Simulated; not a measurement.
## Electronic structure of Al2O3 in real space

```
CELL_PARAMETERS angstrom
2.64816 0.00000 0.00000
0.00000 8.84812 0.00000
0.00000 0.00000 6.97695
ATOMIC_POSITIONS crystal
Al 0.00000 0.00000 0.00000
Al 0.50000 0.50000 0.00000
Al 0.00000 0.75443 0.25000
Al 0.50000 0.25443 0.25000
Al 0.00000 0.24557 0.75000
Al 0.50000 0.74557 0.75000
Al 0.00000 0.00000 0.50000
Al 0.50000 0.50000 0.50000
O 0.00000 0.36565 0.42184
O 0.50000 0.86565 0.42184
O 0.00000 0.10697 0.25000
O 0.50000 0.60697 0.25000
O 0.00000 0.63435 0.57816
O 0.50000 0.13435 0.57816
O 0.00000 0.63435 0.92184
O 0.50000 0.13435 0.92184
O 0.00000 0.89303 0.75000
O 0.50000 0.39303 0.75000
O 0.00000 0.36565 0.07816
O 0.50000 0.86565 0.07816
```

Space group Cmcm; a cell that goes back to a database of computed crystals (as listed there, or changed since), not necessarily the ambient phase.

All numbers below come from an electronic-structure code, DFT r2SCAN, scalar-relativistic, plane waves, PAW.

The density is the valence pseudo-density of a PAW calculation; it isn't the true density close to the nuclei.

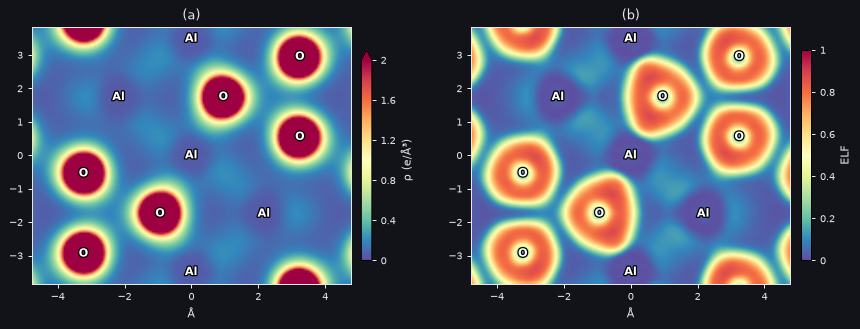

Figure 1. (a) valence pseudo-density; (b) ELF on the (100) plane of the conventional cell.

**What do the fields say about this system?**

- The section cuts through Al and O sites.
- Al–O (1.98 Å): ρ is about 0.5 e/Å³ halfway; the ELF peaks at about 0.85 in the valence shell of O, 0.7 Å from its nucleus, and is about 0.80 at the midpoint.
- Between the atoms the lowest density in this plane is 0.06 e/Å³.

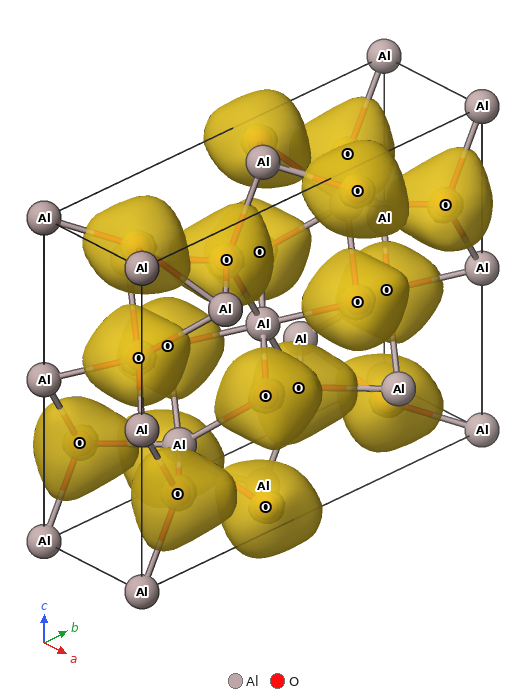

Figure 2. Isosurface of the ELF at 0.65 (yellow), seen at an oblique angle. Core shells and regions of very low density are left out. Sticks mark near contacts.

**Describe the localisation domains.**

At this value the surface marks out twelve regions on O in which the atom's valence shell and bonds are merged, counted in one cell of 20 atoms. Regions shared between cells count once.


Al–O (1.86 Å): the ELF peaks at about 0.85 in the valence shell of O, 0.7 Å from its nucleus, and is about 0.85 at the midpoint.

**Metal or insulator at this level of theory?**

It is gapped, with a Kohn–Sham gap of 5.6 eV on the k-point mesh, an upper bound to the gap of this method.

Cost: the r2SCAN single point behind this (10 atoms in its input) took 11 s (wall time) on 2 threads of Intel Xeon Platinum 8124M (Skylake/Cascade Lake), with a peak memory of 0.77 GiB. Launch command: `dft run input.yaml --threads 2 --pin off --max-ram 5120MiB --backend cpu --events-out ev --progress --plain --runs-dir out`. The host was shared with other jobs. The program was a development build.
